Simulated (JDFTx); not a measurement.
Geometry relaxation, with input and output: VO₂ (part 3 of 3)

Continued. System: VO₂ (P4₂/mnm, 6 atoms in the cell). Method: Kohn-Sham DFT of a periodic cell, RPBE, PseudoDojo-SR-PBE-0.5-standard, spin-polarised (JDFTx 1.7.0 (patched build)); cutoff 1142.88 eV, 2×2×4 k-mesh, fermi-dirac of 0.05 eV, collinear spins. The structure derives from a Materials Project entry. The settings are looser than a standard set-up, so the numbers are not reference values.

**The program's output, continued**
```
# Energy components:
   Eewald =     -147.0183680696530644
       EH =       52.3696947922566878
     Eloc =     -175.5316304648068808
      Enl =       -8.5680403303503407
      Exc =      -39.6295917138526477
 Exc_core =        6.8531855212201638
       KE =      104.3021588469508885
-------------------------------------
     Etot =     -207.2225914182352540
       TS =        0.0007297558866852
-------------------------------------
        F =     -207.2233211741219350

LatticeMinimize: Iter:   6  F: -207.223321174121935  |grad|_K:  4.908e-04  alpha:  1.000e+00  linmin: -1.959e-01

#--- Lowdin population analysis ---
# oxidation-state V +1.381 +1.381
# magnetic-moments V +1.195 +1.195
# oxidation-state O -0.656 -0.656 -0.656 -0.656
# magnetic-moments O -0.102 -0.102 -0.102 -0.102

-------- Electronic minimization -----------
Will mix electronic density at each iteration.
	FillingsUpdate:  mu: +0.390069917  nElectrons: 50.000000  magneticMoment: [ Abs: 2.71297  Tot: +2.00095 ]
	FillingsUpdate:  mu: +0.389689132  nElectrons: 50.000000  magneticMoment: [ Abs: 2.71177  Tot: +1.99998 ]
SCF: Cycle:  0   F: -207.223320804143412   dF: +8.459e-07   |Residual|: 7.593e-04   |deigs|: 3.123e-08
	FillingsUpdate:  mu: +0.389806199  nElectrons: 50.000000  magneticMoment: [ Abs: 2.71309  Tot: +1.99998 ]
SCF: Cycle:  1   F: -207.223320652552133   dF: +1.516e-07   |Residual|: 7.992e-04   |deigs|: 1.279e-04
	FillingsUpdate:  mu: +0.389742455  nElectrons: 50.000000  magneticMoment: [ Abs: 2.71263  Tot: +1.99998 ]
[... 2 further cycles ...]
SCF: Cycle:  4   F: -207.223321819045196   dF: -5.940e-10   |Residual|: 1.338e-05   |deigs|: 7.537e-07
	FillingsUpdate:  mu: +0.389742283  nElectrons: 50.000000  magneticMoment: [ Abs: 2.71279  Tot: +1.99998 ]
SCF: Cycle:  5   F: -207.223321819240340   dF: -1.951e-10   |Residual|: 6.414e-06   |deigs|: 4.743e-07
SCF: Converged (|Delta E|<1.000000e-09 for 2 iters).

Setting wave functions to eigenvectors of Hamiltonian
# Lattice vectors:
R =
[      8.68701            0            0  ]
[            0      8.68701            0  ]
[            0            0      5.42603  ]
unit cell volume = 409.471

# Strain tensor in Cartesian coordinates:
[    0.0199166            0            0  ]
[            0    0.0199166            0  ]
[            0            0   -0.0568633  ]

# Stress tensor in Cartesian coordinates [Eh/a0^3]:
[ -1.39274e-06            0            0  ]
[            0 -1.39274e-06            0  ]
[            0            0 -1.02778e-06  ]

# Ionic positions in lattice coordinates:
ion V   0.500000000000000   0.500000000000000   0.500000000000000 1
ion V   0.000000000000000   0.000000000000000   0.000000000000000 1
ion O   0.200328846505304   0.799671153494696   0.500000000000000 1
ion O   0.799671153494696   0.200328846505304   0.500000000000000 1
ion O   0.700328846505304   0.700328846505304   0.000000000000000 1
ion O   0.299671153494696   0.299671153494696   0.000000000000000 1

# Forces in Cartesian coordinates:
force V   0.000000000000000   0.000000000000000   0.000000000000000 1
force V   0.000000000000000  -0.000000000000000  -0.000000000000000 1
force O  -0.000013636950685   0.000013636950685   0.000000000000000 1
force O   0.000013636950685  -0.000013636950685   0.000000000000000 1
force O  -0.000013636950685  -0.000013636950685   0.000000000000000 1
force O   0.000013636950685   0.000013636950685  -0.000000000000000 1

# Energy components:
   Eewald =     -146.9951645015301835
       EH =       52.3798949159962532
     Eloc =     -175.5630748838219972
      Enl =       -8.5676127176190278
      Exc =      -39.6286128762964296
 Exc_core =        6.8531856685885506
       KE =      104.2987924450662121
-------------------------------------
     Etot =     -207.2225919496165716
       TS =        0.0007298696237772
-------------------------------------
        F =     -207.2233218192403399

LatticeMinimize: Iter:   7  F: -207.223321819240340  |grad|_K:  1.277e-04  alpha:  1.000e+00  linmin: -7.104e-01

#--- Lowdin population analysis ---
# oxidation-state V +1.381 +1.381
# magnetic-moments V +1.195 +1.195
# oxidation-state O -0.656 -0.656 -0.656 -0.656
# magnetic-moments O -0.102 -0.102 -0.102 -0.102

-------- Electronic minimization -----------
Will mix electronic density at each iteration.
	FillingsUpdate:  mu: +0.389742283  nElectrons: 50.000000  magneticMoment: [ Abs: 2.71328  Tot: +2.00034 ]
	FillingsUpdate:  mu: +0.389606572  nElectrons: 50.000000  magneticMoment: [ Abs: 2.71283  Tot: +1.99998 ]
SCF: Cycle:  0   F: -207.223321756003088   dF: +9.115e-08   |Residual|: 2.564e-04   |deigs|: 4.558e-09
	FillingsUpdate:  mu: +0.389647324  nElectrons: 50.000000  magneticMoment: [ Abs: 2.71326  Tot: +1.99998 ]
SCF: Cycle:  1   F: -207.223321742829910   dF: +1.317e-08   |Residual|: 2.650e-04   |deigs|: 4.365e-05
	FillingsUpdate:  mu: +0.389625818  nElectrons: 50.000000  magneticMoment: [ Abs: 2.71310  Tot: +1.99998 ]
SCF: Cycle:  2   F: -207.223321872456296   dF: -1.296e-07   |Residual|: 1.395e-05   |deigs|: 2.275e-05
	FillingsUpdate:  mu: +0.389625428  nElectrons: 50.000000  magneticMoment: [ Abs: 2.71314  Tot: +1.99998 ]
SCF: Cycle:  3   F: -207.223321872693134   dF: -2.368e-10   |Residual|: 7.538e-06   |deigs|: 3.966e-07
	FillingsUpdate:  mu: +0.389625460  nElectrons: 50.000000  magneticMoment: [ Abs: 2.71315  Tot: +1.99998 ]
SCF: Cycle:  4   F: -207.223321872777746   dF: -8.461e-11   |Residual|: 2.983e-06   |deigs|: 2.893e-07
SCF: Converged (|Delta E|<1.000000e-09 for 2 iters).

Setting wave functions to eigenvectors of Hamiltonian
# Lattice vectors:
R =
[      8.68756            0            0  ]
[            0      8.68756            0  ]
[            0            0      5.42633  ]
unit cell volume = 409.545

# Strain tensor in Cartesian coordinates:
[    0.0199809            0            0  ]
[            0    0.0199809            0  ]
[            0            0   -0.0568118  ]

# Stress tensor in Cartesian coordinates [Eh/a0^3]:
[ -8.84835e-08            0            0  ]
[            0 -8.84835e-08            0  ]
[            0            0   3.9613e-07  ]

# Ionic positions in lattice coordinates:
ion V   0.500000000000000   0.500000000000000   0.500000000000000 1
ion V   0.000000000000000   0.000000000000000   0.000000000000000 1
ion O   0.200323334689654   0.799676665310346   0.500000000000000 1
ion O   0.799676665310346   0.200323334689654   0.500000000000000 1
ion O   0.700323334689654   0.700323334689654   0.000000000000000 1
ion O   0.299676665310345   0.299676665310345   0.000000000000000 1

# Forces in Cartesian coordinates:
force V   0.000000000000000  -0.000000000000000   0.000000000000000 1
force V   0.000000000000000   0.000000000000000   0.000000000000000 1
force O  -0.000017422923963   0.000017422923963  -0.000000000000000 1
force O   0.000017422923963  -0.000017422923962  -0.000000000000000 1
force O  -0.000017422923963  -0.000017422923963   0.000000000000000 1
force O   0.000017422923963   0.000017422923963   0.000000000000000 1

# Energy components:
   Eewald =     -146.9858221733366008
       EH =       52.3843983885865114
     Eloc =     -175.5762444336460248
      Enl =       -8.5674705958308124
      Exc =      -39.6282734086035049
 Exc_core =        6.8531857143385118
       KE =      104.2976349887106124
-------------------------------------
     Etot =     -207.2225915197812469
       TS =        0.0007303529965120
-------------------------------------
        F =     -207.2233218727777455

LatticeMinimize: Iter:   8  F: -207.223321872777746  |grad|_K:  5.428e-05  alpha:  1.000e+00  linmin: -7.866e-02
LatticeMinimize: Converged (|Delta F|<1.000000e-06 for 2 iters).

#--- Lowdin population analysis ---
# oxidation-state V +1.381 +1.381
# magnetic-moments V +1.195 +1.195
# oxidation-state O -0.656 -0.656 -0.656 -0.656
# magnetic-moments O -0.102 -0.102 -0.102 -0.102

Dumping 'run.eigStats' ...
	eMin: -2.039836 at state 0 ( [ +0.000000 +0.000000 +0.000000 ] spin 1 )
	HOMO: +0.386840 at state 7 ( [ +0.500000 +0.500000 +0.250000 ] spin 1 )
	mu  : +0.389625
	LUMO: +0.393212 at state 1 ( [ +0.000000 +0.000000 +0.250000 ] spin 1 )
	eMax: +0.866015 at state 10 ( [ +0.000000 +0.000000 +0.250000 ] spin -1 )
	HOMO-LUMO gap: +0.006373
	Optical gap  : +0.009224 at state 7 ( [ +0.500000 +0.500000 +0.250000 ] spin 1 )
Done!
```

**Trajectory as extended XYZ (Å, eV, eV/Å), 9 frames, from step=0 to step=8**
```
6
Lattice="4.5072 0.0000 0.0000 0.0000 4.5072 0.0000 0.0000 0.0000 3.0445" Properties=species:S:1:pos:R:3:forces:R:3 step=0 energy=-5638.62203
V     2.2536    2.2536    1.5222    0.0000   0.0000   0.0000
V     0.0000    0.0000    0.0000    0.0000   0.0000   0.0000
O     0.9031    3.6041    1.5222   -0.1028   0.1028   0.0000
O     3.6041    0.9031    1.5222    0.1028  -0.1028   0.0000
O     3.1567    3.1567    0.0000   -0.1028  -0.1028   0.0000
O     1.3505    1.3505    0.0000    0.1028   0.1028   0.0000
6
Lattice="4.5102 0.0000 0.0000 0.0000 4.5102 0.0000 0.0000 0.0000 3.0080" Properties=species:S:1:pos:R:3:forces:R:3 step=1 energy=-5638.69148
V     2.2551    2.2551    1.5040    0.0000   0.0000   0.0000
V     0.0000    0.0000    0.0000    0.0000   0.0000   0.0000
O     0.9005    3.6097    1.5040   -0.0360   0.0360   0.0000
O     3.6097    0.9005    1.5040    0.0360  -0.0360   0.0000
O     3.1556    3.1556    0.0000   -0.0360  -0.0360   0.0000
O     1.3546    1.3546    0.0000    0.0360   0.0360   0.0000
6
Lattice="4.5362 0.0000 0.0000 0.0000 4.5362 0.0000 0.0000 0.0000 2.9344" Properties=species:S:1:pos:R:3:forces:R:3 step=2 energy=-5638.79147
V     2.2681    2.2681    1.4672    0.0000   0.0000   0.0000
V     0.0000    0.0000    0.0000    0.0000   0.0000   0.0000
O     0.9034    3.6329    1.4672    0.0741  -0.0741   0.0000
O     3.6329    0.9034    1.4672   -0.0741   0.0741   0.0000
O     3.1715    3.1715    0.0000    0.0741   0.0741   0.0000
O     1.3647    1.3647    0.0000   -0.0741  -0.0741   0.0000
6
Lattice="4.5794 0.0000 0.0000 0.0000 4.5794 0.0000 0.0000 0.0000 2.8847" Properties=species:S:1:pos:R:3:forces:R:3 step=3 energy=-5638.83108
V     2.2897    2.2897    1.4424    0.0000   0.0000   0.0000
V     0.0000    0.0000    0.0000    0.0000   0.0000   0.0000
O     0.9184    3.6610    1.4424   -0.0146   0.0146   0.0000
O     3.6610    0.9184    1.4424    0.0146  -0.0146   0.0000
O     3.2081    3.2081    0.0000   -0.0146  -0.0146   0.0000
O     1.3713    1.3713    0.0000    0.0146   0.0146   0.0000
6
Lattice="4.6009 0.0000 0.0000 0.0000 4.6009 0.0000 0.0000 0.0000 2.8770" Properties=species:S:1:pos:R:3:forces:R:3 step=4 energy=-5638.83327
V     2.3004    2.3004    1.4385    0.0000   0.0000   0.0000
V     0.0000    0.0000    0.0000    0.0000   0.0000   0.0000
O     0.9212    3.6797    1.4385   -0.0056   0.0056   0.0000
O     3.6797    0.9212    1.4385    0.0056  -0.0056   0.0000
O     3.2217    3.2217    0.0000   -0.0056  -0.0056   0.0000
O     1.3792    1.3792    0.0000    0.0056   0.0056   0.0000
6
Lattice="4.5939 0.0000 0.0000 0.0000 4.5939 0.0000 0.0000 0.0000 2.8701" Properties=species:S:1:pos:R:3:forces:R:3 step=5 energy=-5638.83362
V     2.2969    2.2969    1.4351    0.0000   0.0000   0.0000
V     0.0000    0.0000    0.0000    0.0000   0.0000   0.0000
O     0.9195    3.6744    1.4351    0.0179  -0.0179   0.0000
O     3.6744    0.9195    1.4351   -0.0179   0.0179   0.0000
O     3.2164    3.2164    0.0000    0.0179   0.0179   0.0000
O     1.3775    1.3775    0.0000   -0.0179  -0.0179   0.0000
6
Lattice="4.5962 0.0000 0.0000 0.0000 4.5962 0.0000 0.0000 0.0000 2.8709" Properties=species:S:1:pos:R:3:forces:R:3 step=6 energy=-5638.83383
V     2.2981    2.2981    1.4354    0.0000   0.0000   0.0000
V     0.0000    0.0000    0.0000    0.0000   0.0000   0.0000
O     0.9207    3.6755    1.4354    0.0015  -0.0015   0.0000
O     3.6755    0.9207    1.4354   -0.0015   0.0015   0.0000
O     3.2188    3.2188    0.0000    0.0015   0.0015   0.0000
O     1.3774    1.3774    0.0000   -0.0015  -0.0015   0.0000
6
Lattice="4.5970 0.0000 0.0000 0.0000 4.5970 0.0000 0.0000 0.0000 2.8713" Properties=species:S:1:pos:R:3:forces:R:3 step=7 energy=-5638.83385
V     2.2985    2.2985    1.4357    0.0000   0.0000   0.0000
V     0.0000    0.0000    0.0000    0.0000   0.0000   0.0000
O     0.9209    3.6761    1.4357   -0.0007   0.0007   0.0000
O     3.6761    0.9209    1.4357    0.0007  -0.0007   0.0000
O     3.2194    3.2194    0.0000   -0.0007  -0.0007   0.0000
O     1.3776    1.3776    0.0000    0.0007   0.0007   0.0000
6
Lattice="4.5973 0.0000 0.0000 0.0000 4.5973 0.0000 0.0000 0.0000 2.8715" Properties=species:S:1:pos:R:3:forces:R:3 step=8 energy=-5638.83385
V     2.2986    2.2986    1.4357    0.0000   0.0000   0.0000
V     0.0000    0.0000    0.0000    0.0000   0.0000   0.0000
O     0.9209    3.6763    1.4357   -0.0009   0.0009   0.0000
O     3.6763    0.9209    1.4357    0.0009  -0.0009   0.0000
O     3.2196    3.2196    0.0000   -0.0009  -0.0009   0.0000
O     1.3777    1.3777    0.0000    0.0009   0.0009   0.0000
```

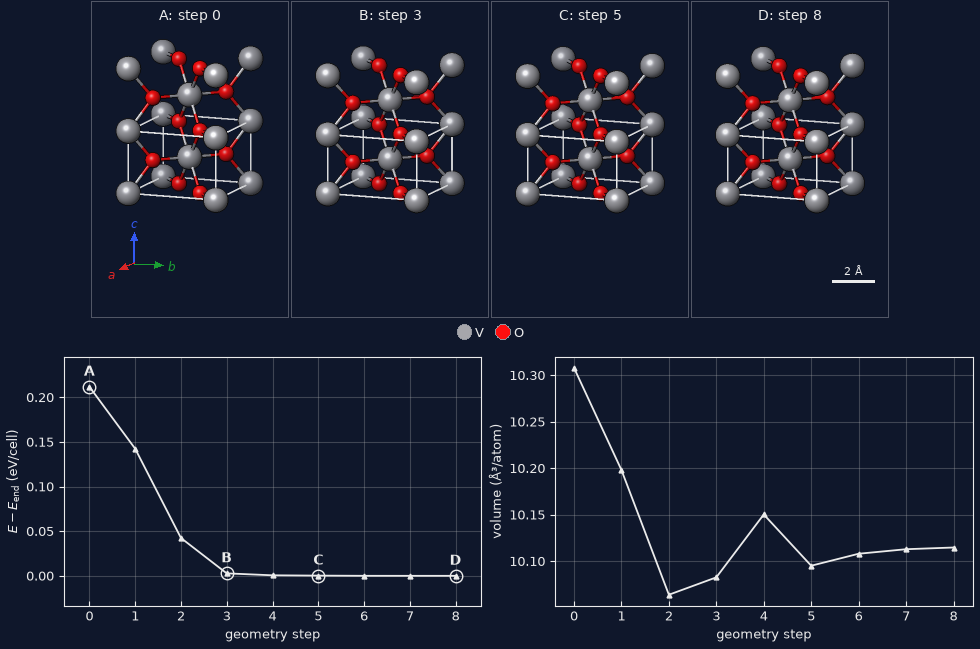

Figure 1. Frames of the relaxation (ball-and-stick view of the cell of the calculation, repeated 1 × 1 × 2, seen slightly off an axis) above the curves, on which the letters mark them (steps are counted from 0).

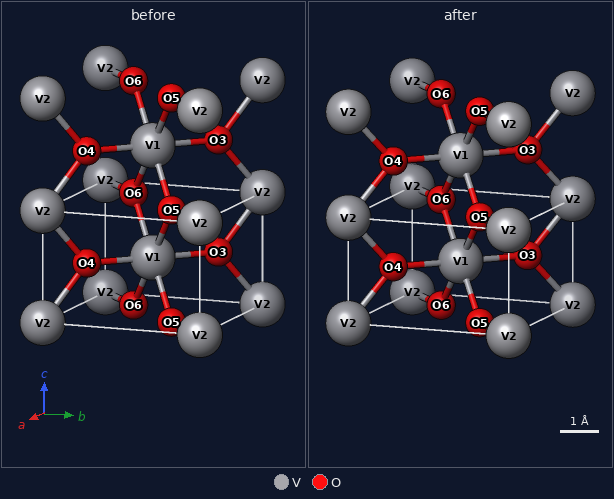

Figure 2. Before (left) and after (right) the relaxation, at one scale (ball-and-stick view of the cell of the calculation, repeated 1 × 1 × 2, seen slightly off an axis). The atoms keep their places relative to the cell (all moves are under 0.005 Å). The volume changes by −1.9 %, with a = b 4.507 → 4.597 Å (+2.0 %), c 3.044 → 2.871 Å (−5.7 %). Among the contacts that change: V1–O5 1.987 → 1.938 Å, V1–O3 1.910 → 1.948 Å. Among the angles that change: O5–V1–O6 80.0° → 84.4°, O5–V1–O5 100.0° → 95.6°, V2–O3–V2 100.0° → 95.6°. The space group stays P4_2/mnm (No. 136). Over 8 geometry steps the energy falls by 0.212 eV per cell of the calculation. The largest force component goes from 0.1 to 0.0009 eV/Å. (Atoms are counted from 1 in the order of the input.)

The run was set up as follows.

**Input**
```
lattice Tetragonal 8.5173774542 5.7531767001
coords-type Lattice
ion V      0.5000000000     0.5000000000     0.5000000000 1
ion V      0.0000000000     0.0000000000     0.0000000000 1
ion O      0.2003580000     0.7996420000     0.5000000000 1
ion O      0.7996420000     0.2003580000     0.5000000000 1
ion O      0.7003580000     0.7003580000     0.0000000000 1
ion O      0.2996420000     0.2996420000     0.0000000000 1

ion-species pseudo/V.upf
ion-species pseudo/O.upf
elec-cutoff 42 336
elec-ex-corr gga-x-rpbe gga-c-pbe
kpoint-folding 2 2 4
elec-smearing Fermi 0.0018374661
elec-n-bands 36
spintype z-spin
initial-magnetic-moments V 2 2
elec-initial-magnetization 4 no
electronic-SCF nIterations 100 energyDiffThreshold 1e-09
electronic-minimize nIterations 30 energyDiffThreshold 1e-7
forces-output-coords Cartesian
lattice-minimize nIterations 40 energyDiffThreshold 1e-6

dump-name run.$VAR
dump End Ecomponents EigStats BandEigs Kpoints Forces Stress
```

Launch command:
```bash
jdftx -c 1 -i VO2.in -o VO2.out
```

**Results in brief**

```json
{"quantity": "outcome", "value": "converged"}
{"quantity": "space group (tolerance 0.01 Å)", "value": "P4₂/mnm (136)"}
{"quantity": "electrons treated", "value": "50"}
{"quantity": "free energy", "value": "−5638.8339 eV"}
{"quantity": "Fermi energy", "value": "10.602 eV"}
{"quantity": "gap on the k-point mesh", "value": "none (metallic)"}
{"quantity": "net moment of the cell", "value": "2.00 μB"}
{"quantity": "integrated absolute moment", "value": "2.71 μB"}
{"quantity": "pressure", "value": "0.00 GPa"}
{"quantity": "final volume", "value": "60.69 Å³"}
{"quantity": "largest force (length of the vector) at the end", "value": "0.001 eV/Å"}
{"quantity": "final cell", "value": "a = 4.597 Å, b = 4.597 Å, c = 2.871 Å, α = 90.00°, β = 90.00°, γ = 90.00°"}
{"quantity": "hardware", "value": "1 thread of Intel Xeon (Sapphire Rapids), 16 GiB of memory available, shared host"}
```

The settings depart from the standard set-up of this series, which can bear on the numbers. Points of doubt noted for this run: coarse mesh.
